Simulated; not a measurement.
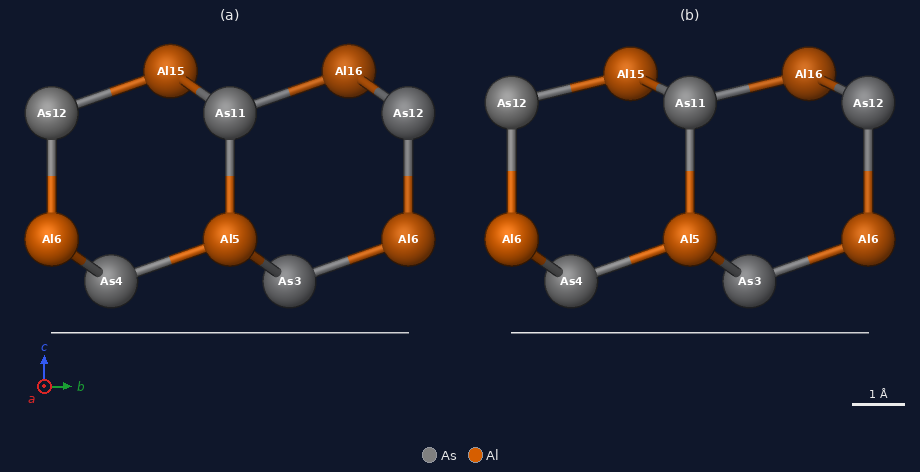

The structure of a slab of composition AlAs (cut from the F-43m phase) before (left) and after (right) a constrained relaxation, at one scale.

A ball-and-stick model of the cell of the calculation, outlined in the plane, without the vacuum (origin shifted), seen along the a axis.

Case: clean slab, lower planes held. The slab is the (1 1 1) face of AlAs. 8 atoms are held fixed.

Method: DFT PBE+D3(BJ), scalar-relativistic, plane waves, PAW.

The input:
```yaml
crystal:
  lattice:
    - [8.0103882432, 0.0, 0.0]
    - [-4.0051941216, 6.9371997128, 0.0]
    - [0.0, 0.0, 20.0877841328]
  atoms:
    - { symbol: As, position: [0.5, 0.0, 0.3982519897] }
    - { symbol: As, position: [0.5, 0.5, 0.3982519897] }
    - { symbol: As, position: [0.0, 0.0, 0.3982519897] }
    - { symbol: As, position: [0.0, 0.5, 0.3982519897] }
    - { symbol: Al, position: [0.1666666667, 0.8333333333, 0.4389511938] }
    - { symbol: Al, position: [0.1666666667, 0.3333333333, 0.4389511938] }
    - { symbol: Al, position: [0.6666666667, 0.8333333333, 0.4389511938] }
    - { symbol: Al, position: [0.6666666667, 0.3333333333, 0.4389511938] }
    - { symbol: As, position: [0.6666666667, 0.8333333333, 0.5610488062] }
    - { symbol: As, position: [0.6666666667, 0.3333333333, 0.5610488062] }
    - { symbol: As, position: [0.1666666667, 0.8333333333, 0.5610488062] }
    - { symbol: As, position: [0.1666666667, 0.3333333333, 0.5610488062] }
    - { symbol: Al, position: [0.3333333333, 0.6666666667, 0.6017480103] }
    - { symbol: Al, position: [0.3333333333, 0.1666666667, 0.6017480103] }
    - { symbol: Al, position: [0.8333333333, 0.6666666667, 0.6017480103] }
    - { symbol: Al, position: [0.8333333333, 0.1666666667, 0.6017480103] }
basis:
  ecutwfc: 420
kpoints:
  mp_grid: { grid: [2, 2, 1] }
hamiltonian:
  xc: pbe
  dispersion: d3bj
scf:
  occupations: { method: gaussian, width: 0.05 }
output:
  forces: true
  eigenvalues: true
  write_density: true
  write_potential: true
  elf: true
  volumetric_format: npy
relax:
  adjacent_minimum: "off"
  f_tol: 0.03
  max_steps: 70
  constraints: [{ sites: [0, 1, 2, 3, 4, 5, 6, 7] }]
efield:
  axis: 3
  dipole_correction: true
  ramp_width: 0.04
```

Command:
```bash
dft run input.yaml --threads 4 --pin off --max-ram 10240MiB --backend cpu --events-out ev --progress --plain --runs-dir out
```

Describe what moved and what it gained.

After 3 geometry steps the energy has fallen by 0.550 eV per cell of the calculation. Largest force component left free by the constraints: 1.4 eV/Å at the start, 0.0067 eV/Å at the end. The largest moves, 0.20 Å, are those of As9, As10, As11 and As12. As9 goes along the normal (+c). Largest moves by element: As 0.20 Å, Al 0.05 Å. The cell doesn't change. Some distances before and after: Al5–As11 2.453 → 2.656 Å, As10–Al14 2.453 → 2.380 Å. Bond angles that change, for instance: Al8–As10–Al14 109.5° → 103.7°, Al14–As10–Al15 109.5° → 114.6°, As9–Al13–As11 109.5° → 114.6°.

Timing: a run of the PBE+D3(BJ) relaxation behind this (16 atoms in its input) took 18 s on 4 threads of Arm Neoverse V1, with a peak memory of 1.4 GiB. The host was shared, and the program was a development build.
